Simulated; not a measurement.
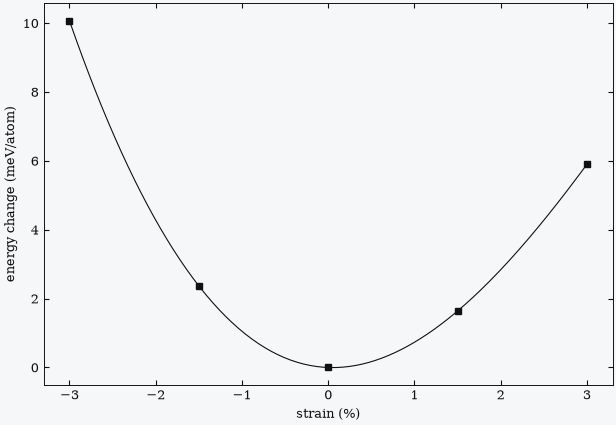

Plotted: energy change against strain.

Computed with an electronic-structure code: energy, stress and cell of a relaxed crystal along a series of strains, atoms and what the cell freedom names relaxed within the symmetry; stress is positive in compression; plane waves with PAW datasets, Γ-centred k mesh; energies extrapolated to zero smearing. Level: r2SCAN, no spin polarisation.

**For which of these solids was it computed?**
A. HgF, I4/mmm (No. 139), 18.5 Å³/atom, strain kind uniaxial c
B. ZrGeSe, P4/nmm (No. 129), 19.3 Å³/atom, strain kind clamped c
C. CuPd, Pm-3m (No. 221), 13.2 Å³/atom, strain kind uniaxial c

B, ZrGeSe: energy change from 0.00 meV/atom to 10.07 meV/atom. The others give: HgF, energy change from 0.00 meV/atom to 7.14 meV/atom; CuPd, energy change from 0.00 meV/atom to 1.93 meV/atom.

Cost: 17 timed runs behind this (inputs of 2 to 8 atoms) took 30 s to 8.6 min of wall time each (median 4.9 min), on one thread of AMD EPYC 7R32 (Zen 2) or Arm Neoverse N1. The hosts were shared, and the program was a development build.
